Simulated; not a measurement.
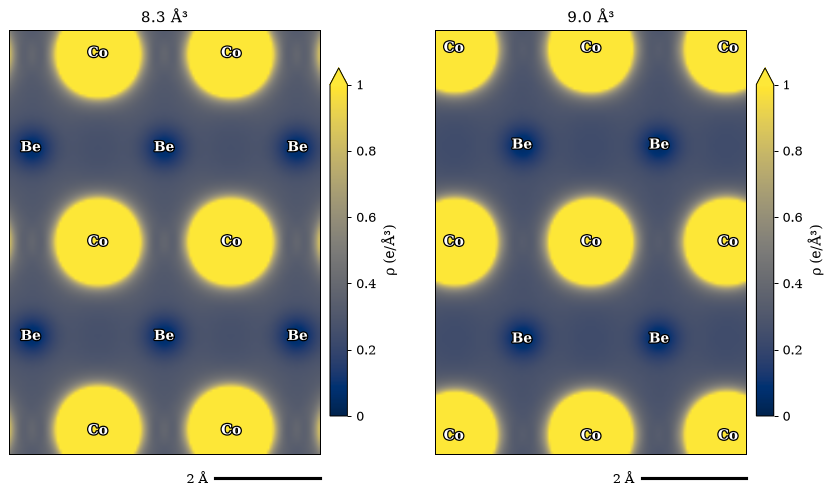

BeCo. The valence electron density of cells scaled evenly to different volumes (given per atom above each panel), on the (011̄) plane of each (indices in the axes of the cell below), at one length scale and on one colour scale.

Spin-polarised.

Computed with an electronic-structure code, Kohn-Sham DFT of a periodic cell, PBE, built-in PAW.

In a PAW calculation such maps are meaningful between the atoms, not at the nuclei.

The largest cell:

```
Co Be
1.0
     2.62326    0.00000    0.00000
     0.00000    2.62326    0.00000
     0.00000    0.00000    2.62326
Co Be
1 1
Cartesian
  1.3116 1.3116 1.3116
  0.0000 0.0000 0.0000
```

| volume (Å³/atom) | Be–Co contact in the plane (Å) | ρ at its midpoint (e/Å³) | pressure (GPa) | largest moment (μB) | 
| --- | --- | --- | --- | --- |
| 8.32 | 2.211 | 0.398 | 10.2 | 0.34 | 
| 8.67 | 2.242 | ? | ? | ? | 
| 9.03 | 2.272 | 0.355 | −6.3 | 0.47 | 

> Estimate the missing row, and compare with the calculation.

Over the known rows ln ρ falls by 1.87 per Å of Be–Co distance (the line through the two), which gives 0.376 e/Å³ at 2.242 Å; the calculation gives 0.376 e/Å³. For the pressure, a straight line in volume between the neighbouring rows gives 2.1 GPa; the calculation gives 1.1, lower because pressure rises ever faster on compression. For the largest moment, a straight line in volume between the neighbouring rows gives 0.40 μB; the calculation gives 0.41.

Cost: 3 timed runs behind this (PBE single point; inputs of 2 atoms) took 3.5 to 3.8 s of wall time each, on 2 threads of Arm Neoverse N1. Launch command: `dft run input.yaml --threads 2 --pin off --max-ram 5120MiB --backend cpu --events-out ev --progress --plain --runs-dir out`. The hosts were shared, so the times are rough. The program was a development build.
